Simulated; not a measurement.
Consider ZnO₂.

```xyz
12
Lattice="4.7349 0.0000 0.0000 0.0000 4.7349 0.0000 0.0000 0.0000 4.7349" Properties=species:S:1:pos:R:3 pbc="T T T"
Zn    0.0000    2.3674    2.3674
Zn    2.3674    2.3674    0.0000
Zn    2.3674    0.0000    2.3674
Zn    0.0000    0.0000    0.0000
O     1.9533    0.4141    4.3208
O     0.4141    4.3208    1.9533
O     4.3208    1.9533    0.4141
O     2.7816    2.7816    2.7816
O     1.9533    1.9533    1.9533
O     0.4141    2.7816    4.3208
O     4.3208    0.4141    2.7816
O     2.7816    4.3208    0.4141
```

Space group Pa-3; a structure from a database of computed crystals, not necessarily the ambient phase; not relaxed (largest force 0.6 eV/Å); computed pressure about 17 GPa in this cell; PAW files of the earlier set (soft_1).

All numbers below come from DFT PBEsol, scalar-relativistic, plane waves, PAW.

Question: Predict the valence pseudo-density and electron localisation function between the atoms.

Answer: O–O (1.43 Å): ρ at the midpoint is about 1.9 e/Å³; the ELF peaks at about 0.70 between the atoms.
Zn–O (2.04 Å): ρ is about 0.53 e/Å³ halfway; the ELF peaks at about 0.90 in the valence shell of O, 0.6 Å from its nucleus, and is about 0.20 at the midpoint; no shared electron pair shows on this line.

Question: Does the calculation make it a metal, or give it a gap?

Answer: It is gapped, with a Kohn–Sham gap of 2.5 eV on the k-point mesh, an upper bound to the gap of this method.

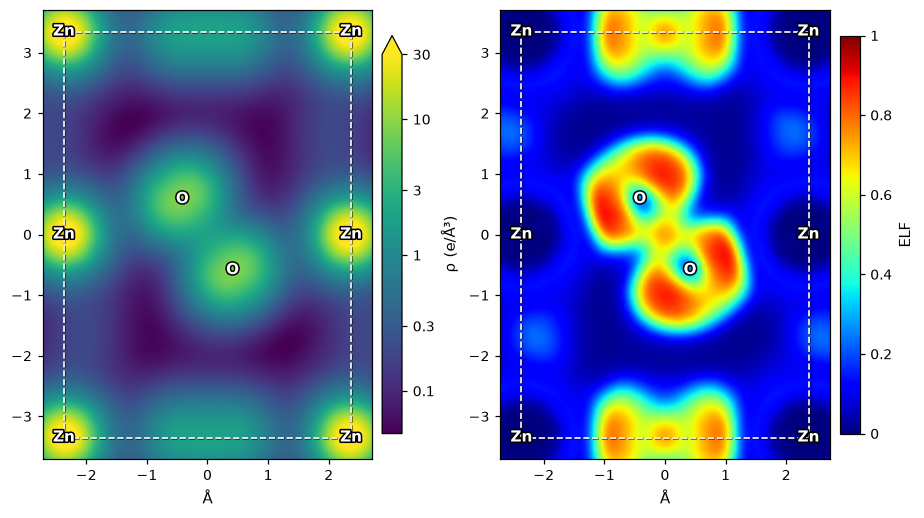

Computed valence pseudo-density and electron localisation function on the (011) plane of the conventional cell, in this order. Atoms just off the plane (O, 0.6 Å away) can leave unmarked features too.

In a PAW calculation such maps are meaningful between the atoms, not at the nuclei.

Time and hardware: a run of the PBEsol single point behind this (12 atoms in its input) took 18 s of wall time on 4 threads of Arm Neoverse N1, with a peak memory of 0.65 GiB. Launch command: `dft run input.yaml --threads 4 --pin off --max-ram 8192MiB --backend cpu --events-out ev --progress --plain --runs-dir out`. The host was shared, so the time is rough. The program was a development build.
